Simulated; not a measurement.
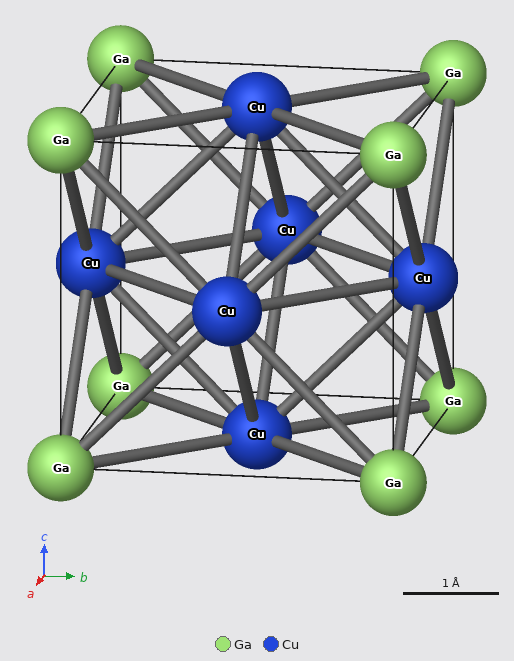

Lattice vibrations of solid GaCu3, at the zone centre. A ball-and-stick model of the cell of the calculation, seen slightly off an axis.

All numbers below come from DFT LDA, scalar-relativistic, plane waves, PAW. Set-up: plane-wave cutoff 420 eV; k-point mesh 12 × 12 × 12; occupations fermi dirac; smearing width 0.15 eV; no spin polarisation.

The frequencies depend somewhat on the k-mesh and the smearing.

Question: Give the spectrum at this point.

Answer: The calculation's cell holds 4 atoms, so there are 9 optical modes, in 3 levels. The optical modes span T₂u + 2T₁u. No level is unstable.

```csv
level,symmetry,frequency (cm⁻¹),activity
1,T₂u,161,silent
2,T₁u,166,infrared-active
3,T₁u,244,infrared-active
```

In this calculation the crystal has no gap, so free carriers would screen its infrared response.

The displacement patterns (one member of each degenerate set):

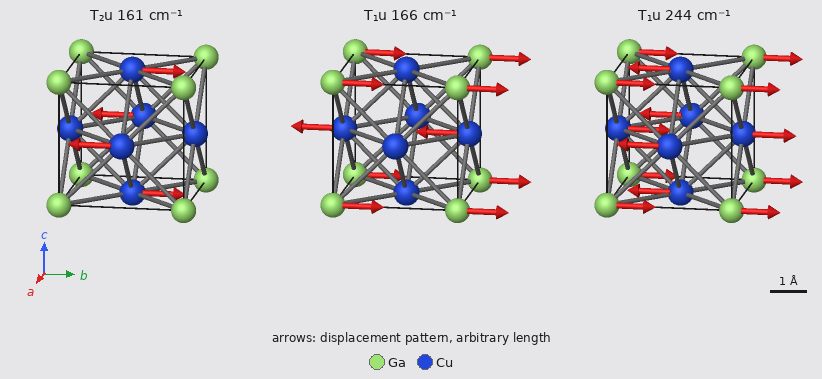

Time and hardware: the LDA phonon run behind this took 5.7 min of wall time on one thread (processor not recorded). The program was a development build.
